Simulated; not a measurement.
**Ta8N: geometry relaxation (part 1 of 3)**

- system: Ta8N (slab, 18 atoms in the cell)
- method: DFT PBE+D3(BJ), scalar-relativistic, plane waves, PAW, no spin polarisation

The structure derives from an entry of the Crystallography Open Database. The input holds or restrains some coordinates. It belongs to a series of runs on one base structure; here: 1 N2 a cell, flat, over a Ta atom of a lower plane. Figures and captions count atoms from 1; the log counts them from 0 in places.

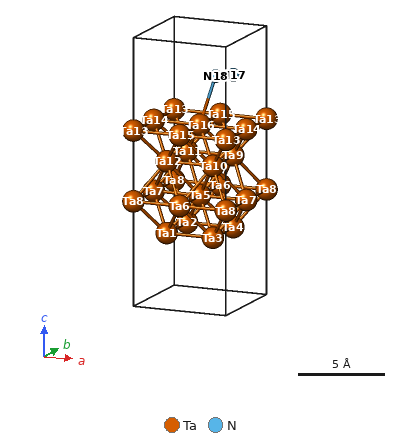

Fig. 1: The input geometry (ball-and-stick view of the cell of the calculation, with the vacuum cut short, seen slightly off an axis; atoms are numbered from 1 in the order of the input). An atom can appear more than once, as a periodic image.

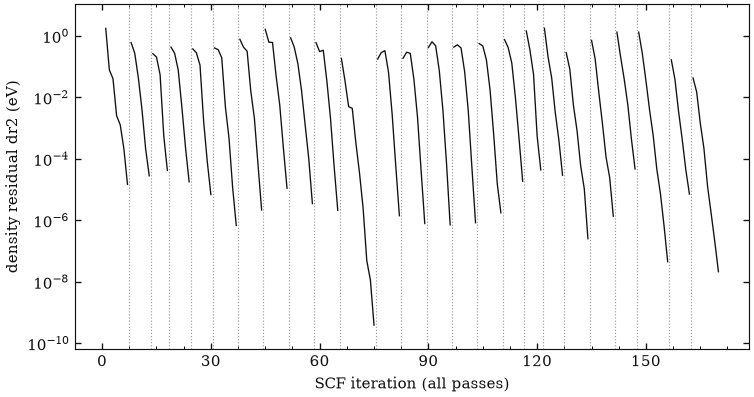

Fig. 2: Convergence of the self-consistent field: density residual dr2 against the SCF iteration. The dotted lines part the SCF passes of the relaxation: geometry steps, rejected trials and re-solves on a re-selected basis. The 25 passes take 5 to 10 iterations each, 170 in all.

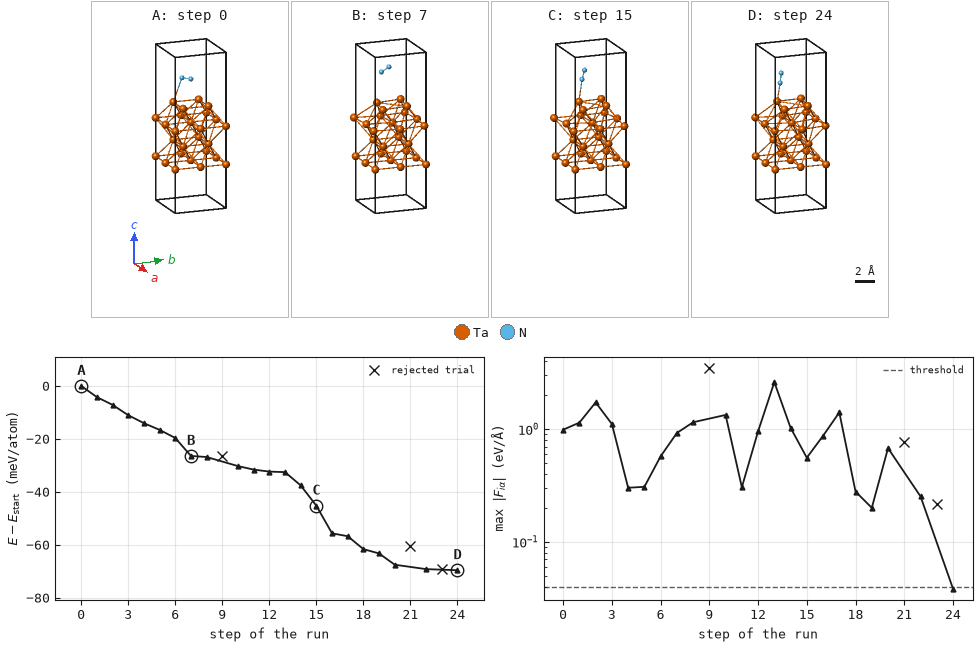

Fig. 3: Frames of the restrained relaxation (ball-and-stick view of the cell of the calculation, with the vacuum cut short (origin shifted), seen slightly off an axis) above the curves, on which the letters mark them (the first geometry is step 0 here and step 1 in the log).

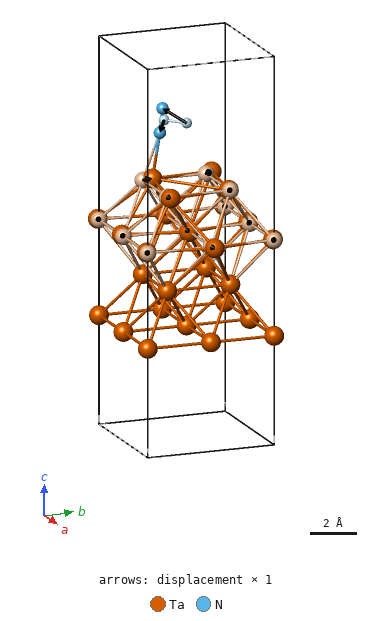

Fig. 4: Start (faint) and end (solid) with the displacements as black arrows, at true length (ball-and-stick view of the cell of the calculation, with the vacuum cut short (origin shifted), seen slightly off an axis). The atom that moves furthest is N17 (1.28 Å). By element the largest moves are N 1.28 Å, Ta 0.52 Å. The cell doesn't change. Among the contacts that change: Ta16–N18 2.990 → 2.141 Å, Ta14–Ta15 4.182 → 3.460 Å, Ta13–Ta16 4.182 → 3.562 Å, Ta12–Ta16 2.912 → 3.479 Å. Among the angles that change: Ta16–N18–N17 109.3° → 177.0°. After 24 geometry steps the energy has fallen by 69.6 meV per atom. The largest force component left free by the constraints goes from 0.99 to 0.038 eV/Å. The line search rejected the trial steps at points 9, 21, 23 (counted from 0) and went back. (Atoms are counted from 1 in the order of the input.)

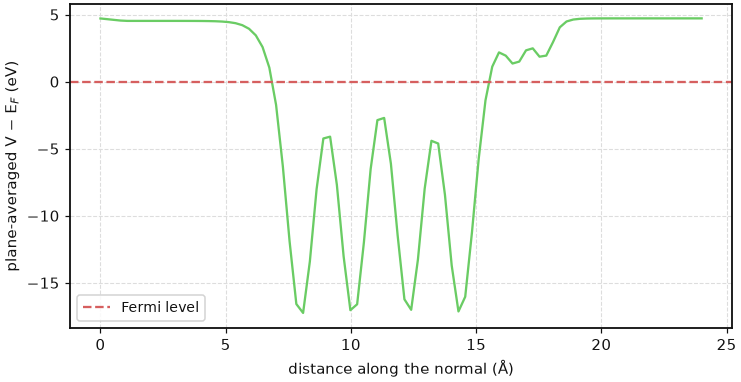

Fig. 5: Plane average of the electrostatic potential energy of an electron across the cell, from the Fermi level. The vacuum level lies 4.72 eV above the Fermi level on the upper side and 4.53 eV on the lower.

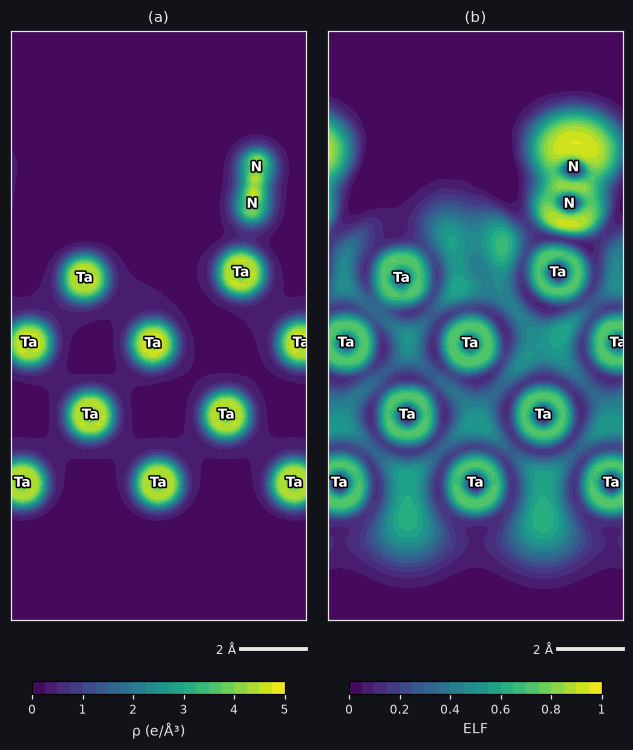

Fig. 6: (a) valence pseudo-density; (b) electron localisation function on the (11̄0) plane of the calculation cell, a cut from vacuum to vacuum. N–N (1.13 Å): the density is about 4.2 e/Å³ at the midpoint; the ELF peaks at about 0.85 between the atoms (inside overlapping PAW spheres, so only a guide); a double or triple bond. Ta–N (2.14 Å): the density is about 0.58 e/Å³ at the midpoint; the ELF peaks at about 0.90 in the valence shell of N, 0.6 Å from its nucleus, and drops to about 0.10 between the two atoms (no shared pair; the contact is polar). Ta–Ta (2.66 Å): the density is about 0.44 e/Å³ at the midpoint; the ELF is about 0.35 at the midpoint (no localised pair between them). Ta–Ta (2.85 Å): the density is about 0.32 e/Å³ at the midpoint; the ELF is about 0.30 at the midpoint (no localised pair between them). Ta–Ta (2.91 Å): ρ is about 0.29 e/Å³ halfway; the ELF is about 0.30 at the midpoint (no localised pair between them). The density dies away to nearly zero in the vacuum. The strong features right at Ta lie inside the PAW spheres (semicore, d or f shells) and say nothing about bonding. The fields are those of the smooth PAW valence density.

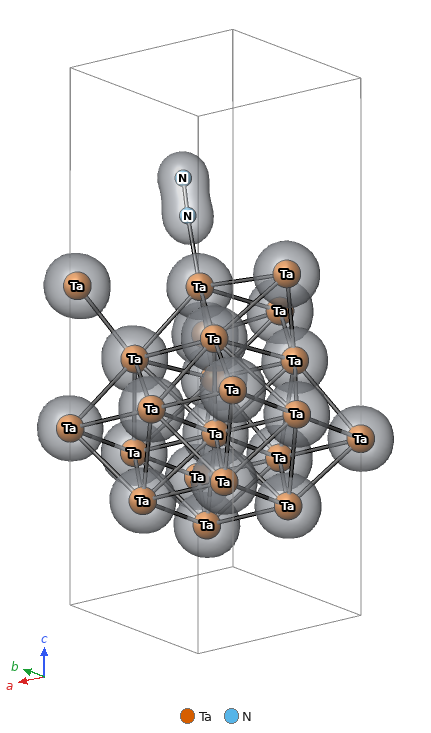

Fig. 7: Isosurface of the valence pseudo-density at 0.8 e/Å³ (grey), seen at an oblique angle. Sticks mark near contacts. At this value the density breaks into separate islands; it holds about 65 % of the electrons treated as valence (semicore included). It is pinched off along the Ta–N (2.14 Å), Ta–Ta (2.66 Å) and Ta–Ta (2.74 Å) contacts. On the grid the lowest density along these lines, outside the cores, is 4.2 e/Å³ (N–N, 1.13 Å), 0.57 e/Å³ (Ta–N, 2.14 Å), 0.44 e/Å³ (Ta–Ta, 2.66 Å) and 0.38 e/Å³ (Ta–Ta, 2.74 Å).

The input that produced these results follows, with the program's output.

Input file
```yaml
crystal:
  lattice:
    - [5.9136804077, 0.0, 0.0]
    - [0.0, 5.9136804077, 0.0]
    - [0.0, 0.0, 24.272405277]
  atoms:
    - { symbol: Ta, position: [0.25, 0.25, 0.3295923872] }
    - { symbol: Ta, position: [0.25, 0.75, 0.3295923872] }
    - { symbol: Ta, position: [0.75, 0.25, 0.3295923872] }
    - { symbol: Ta, position: [0.75, 0.75, 0.3295923872] }
    - { symbol: Ta, position: [0.5, 0.5, 0.4157314301] }
    - { symbol: Ta, position: [0.5, 0.0, 0.4157314301] }
    - { symbol: Ta, position: [0.0, 0.5, 0.4157314301] }
    - { symbol: Ta, position: [0.0, 0.0, 0.4157314301] }
    - { symbol: Ta, position: [0.75, 0.75, 0.5076605309] }
    - { symbol: Ta, position: [0.75, 0.25, 0.5076605309] }
    - { symbol: Ta, position: [0.25, 0.75, 0.5076605309] }
    - { symbol: Ta, position: [0.25, 0.25, 0.5076605309] }
    - { symbol: Ta, position: [0.0, 0.0, 0.5911574277] }
    - { symbol: Ta, position: [0.0, 0.5, 0.5911574277] }
    - { symbol: Ta, position: [0.5, 0.0, 0.5911574277] }
    - { symbol: Ta, position: [0.5, 0.5, 0.5911574277] }
    - { symbol: "N", position: [0.75, 0.75, 0.7073387443] }
    - { symbol: "N", position: [0.6122515222, 0.6250064731, 0.7073387443] }
basis:
  ecutwfc: 420
kpoints:
  mp_grid: { grid: [3, 3, 1] }
hamiltonian:
  xc: pbe
  dispersion: d3bj
scf:
  occupations: { method: gaussian, width: 0.1 }
output:
  forces: true
  eigenvalues: true
  write_density: true
  write_potential: true
  elf: true
  volumetric_format: npy
relax:
  adjacent_minimum: "off"
  f_tol: 0.04
  max_steps: 100
  constraints: [{ sites: [0, 1, 2, 3, 4, 5, 6, 7] }]
efield:
  axis: 3
  dipole_correction: true
  ramp_width: 0.04
```

Run as:
```bash
dft run input.yaml --threads 4 --pin off --max-ram 12288MiB --backend cpu --events-out ev --progress --plain --runs-dir out
```

Output
```
Engine: dft, x86_64-unknown-linux-gnu
Pseudopotentials: kind: paw
Pseudopotential: Ta, paw, valence charge 13, recommended cutoff 420 eV (normal), Ta.paw
Pseudopotential: N, paw, valence charge 5, recommended cutoff 420 eV (normal), N.paw
Functional definition: PBE
  parameter kappa = 0.804
  parameter beta = 0.06672455060314922
  exchange = pbe_x(kappa = kappa, mu = beta*pi^2/3)
  correlation = pbe_c(beta = beta)
Crystal: 18 atoms, lattice volume = 848.845 Å³
Basis set: ecut = 420 eV, 16493 PW (Γ), exchange–correlation on 80×80×360 points (8 copies of the dense FFT grid, shifted against one another)
Bands: 131, of which v1, the nominal top of the filled ones, is band 109 counted from 1 (108 counted from 0)
Symmetry: 1 space group operations
Space group: P1 (ITA 1), of the structure as read, at distance tolerance 9.5e-5 Å
k-points: 5 of 9 (time reversal used)
Non-local potential: Ta, projectors of the file, l = 0: 3, l = 1: 2, l = 2: 2, l = 3: 1
Non-local potential: N, projectors of the file, l = 0: 2, l = 1: 2, l = 2: 1
PAW form: soft (Blöchl's): semilocal exchange-correlation on the pseudo side does not see the compensation charge
PAW one-centre angular grid: Ta, 590 points (default); XC on 64 Gauss nodes
PAW one-centre angular grid: N, 110 points (default); XC on 64 Gauss nodes
Initial density: superposition of atomic densities (neutral atoms: chi_scale 0, normalization atom), corrected by the library's trained network
Initial wavefunctions: pseudopotential atomic-orbital guess
Functional: x = pbe(κ = 0.804, μ = 0.2195149727645171), c = pbe(β = 0.06672455060314922)
SCF iter   1: F=—  HF=-159677.247993 eV  |F-HF|=—  |Δ(HF+E_count)|=         —  Δρ=5.88e-3  dr2=1.75e0  ethr=1.77e-3  p=-0.097 e·Å  D=-2.07e-2 V/Å  ΔV_dip=0.50 eV  dr2_dipole=1.08e0  V_vac-E_F(+/−)=4.60/4.10 eV  ⟨swp⟩=9.8  Hψ=2832  notcnv=0
efield: sawtooth ramp at fractional position 0.9985 (placed from the atoms, in the widest stretch of the axis that holds none; the zero of the levels goes with the place), width 0.0400; the density the first Hamiltonian is built on has a dipole p = -0.097 e·Å; the dipole correction subtracts the counter field D = -2.07e-2 V/Å, which shifts the + side's vacuum level by +0.50 eV against the − side's; the planar-averaged density in the ramp window peaks in size at 5.6e-5 e/Å³
preconditioner: auto → LDOS  [metal: Δε(μ)=0.048 eV  Ē_g=3.767 eV  σ=0.100 eV  W_gap=0.27  n_scr=140 (ndim 8)  ℏωp=12.0 eV  f_vac=0.533  D(μ)=18.38/eV (n_scr^D=102)  β→1.0]
SCF iter   2: F=—  HF=-159677.129764 eV  |F-HF|=—  |Δ(HF+E_count)|=   1.18e-1  Δρ=2.31e-3  dr2=7.72e-2  ethr=8.01e-4  p=0.096 e·Å  D=2.06e-2 V/Å  ΔV_dip=-0.50 eV  dr2_dipole=1.10e-3  V_vac-E_F(+/−)=4.00/4.50 eV  ⟨swp⟩=3.6  Hψ=1079  notcnv=0  defer=28
SCF iter   3: F=—  HF=-159677.129508 eV  |F-HF|=—  |Δ(HF+E_count)|=   2.56e-4  Δρ=1.38e-3  dr2=4.05e-2  ethr=3.54e-5  p=0.104 e·Å  D=2.23e-2 V/Å  ΔV_dip=-0.54 eV  dr2_dipole=1.41e-4  V_vac-E_F(+/−)=3.97/4.51 eV  ⟨swp⟩=3.6  Hψ=1432  notcnv=0  defer=22
SCF iter   4: F=—  HF=-159677.123460 eV  |F-HF|=—  |Δ(HF+E_count)|=   6.05e-3  Δρ=4.68e-4  dr2=2.50e-3  ethr=1.86e-5  p=0.115 e·Å  D=2.45e-2 V/Å  ΔV_dip=-0.59 eV  dr2_dipole=1.88e-4  V_vac-E_F(+/−)=3.95/4.55 eV  ⟨swp⟩=2.0  Hψ=845  notcnv=0  defer=22
SCF iter   5: F=—  HF=-159677.123875 eV  |F-HF|=—  |Δ(HF+E_count)|=   4.15e-4  Δρ=3.71e-4  dr2=1.27e-3  ethr=1.15e-6  p=0.118 e·Å  D=2.51e-2 V/Å  ΔV_dip=-0.61 eV  dr2_dipole=5.74e-5  V_vac-E_F(+/−)=3.95/4.56 eV  ⟨swp⟩=3.0  Hψ=903  notcnv=0  defer=22
SCF iter   6: F=—  HF=-159677.123763 eV  |F-HF|=—  |Δ(HF+E_count)|=   1.12e-4  Δρ=1.42e-4  dr2=2.13e-4  ethr=5.84e-7  p=0.118 e·Å  D=2.51e-2 V/Å  ΔV_dip=-0.61 eV  dr2_dipole=1.27e-5  V_vac-E_F(+/−)=3.95/4.56 eV  ⟨swp⟩=2.0  Hψ=751  notcnv=0  defer=23
SCF iter   7: F=-159677.123754 eV  HF=-159677.123759 eV  |F-HF|=5.62e-6  |Δ(HF+E_count)|=   3.37e-6  Δρ=4.03e-5  dr2=1.47e-5  ethr=1.83e-8  p=0.118 e·Å  D=2.52e-2 V/Å  ΔV_dip=-0.61 eV  dr2_dipole=4.70e-7  V_vac-E_F(+/−)=3.95/4.56 eV  ⟨swp⟩=26.4  Hψ=7080  notcnv=0
SCF 1 converged in 7 iterations: F = -159677.123754 eV  dr2 = 1.47e-5
  greatest PAW one-centre occupation: 0.999 electrons in one spin orbital (limit 2), on the Ta atom at site 14 (counted from 0), in its partial waves of l = 0
relax step   1: F+E_penalty+E_count = -159677.12375355 eV  Δ(F+E_penalty+E_count) = +0.000e0 eV  max|allowed force component| = 9.884e-1 eV/Å  Δτ_max = 0.0000 Å  (7 SCF iters, dr2 threshold 4.00e-5 eV, accepted)
Initial density: handed on by an earlier stage of this run
Initial wavefunctions: those handed on with the density
iter 1 solved again at ethr=2.75e-4 eV; its pass at ethr=3.10e-3 eV (dr2=6.00e-1 eV) is discarded
```

The PBE+D3(BJ) relaxation behind this (18 atoms in its input) took 4 min on 4 threads of Intel Xeon 6975P-C (Granite Rapids), with a peak memory of 2.4 GiB. The host was shared, so the time is rough. The program was a development build.
